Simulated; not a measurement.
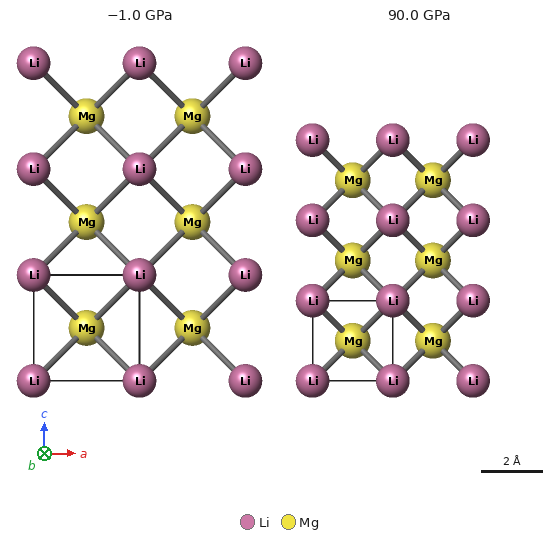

A crystal of LiMg (set up in P4/mmm), relaxed (cell and atoms) at several target pressures. The picture shows the first and the last member. Style: ball-and-stick. Shown: the cell of the calculation, repeated 2 × 1 × 3 with one cell outlined, along the b axis.

Computed with an electronic-structure code: DFT r2SCAN, scalar-relativistic, plane waves, PAW. Settings: plane-wave cutoff 500 eV; k-point mesh 12 × 12 × 12 at −1.0 to 4.0, 14 × 14 × 14 at 12.0 to 50.0, 16 × 16 × 16 at 90.0 GPa; occupations gaussian; smearing width 0.1 eV; no spin polarisation; cell and atoms relaxed; force threshold 0.008 eV/Å.

```
pressure (GPa)  volume (Å³/atom)  a (Å)
          −1.0            21.030  3.478
           0.0            20.198  3.432
           1.0            19.473  3.390
           4.0            17.887  3.295
          12.0            15.386  3.134
          25.0                 ?      ?
          50.0            10.968  2.799
          90.0             9.149  2.635
```

> One row is withheld. What does the calculation give there?

Murnaghan's form V = V₀(1 + B′P/B₀)^(−1/B′), with V₀ = 20.198 Å³ from the row at zero pressure, fits the other rows with B₀ = 27.9 GPa and B′ = 3.02 (largest miss 0.054 Å³). At 25.0 GPa it gives 20.198 × (1 + 3.02 × 25.0/27.9)^(−1/3.02) = 13.090 Å³ per atom. The calculation gives 13.179 Å³/atom (a = 2.976 Å). The estimate is 0.089 Å³/atom too low. From the first member to the last: Mg–Mg 3.478 → 2.635 Å, Li–Mg 3.012 → 2.282 Å.

The whole series:

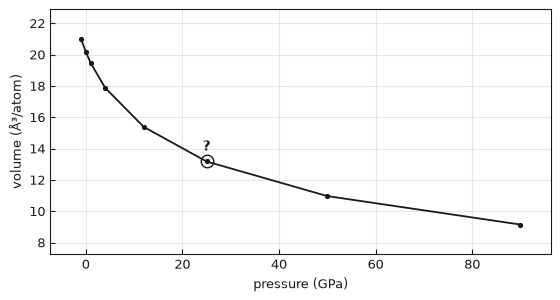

Timing: 8 of the runs behind this (inputs of 2 atoms) took 22 to 43 s of wall time each (median 36 s), on one thread (processor not recorded). Among them: r2SCAN cell relaxation, 36 s. The program was a development build.
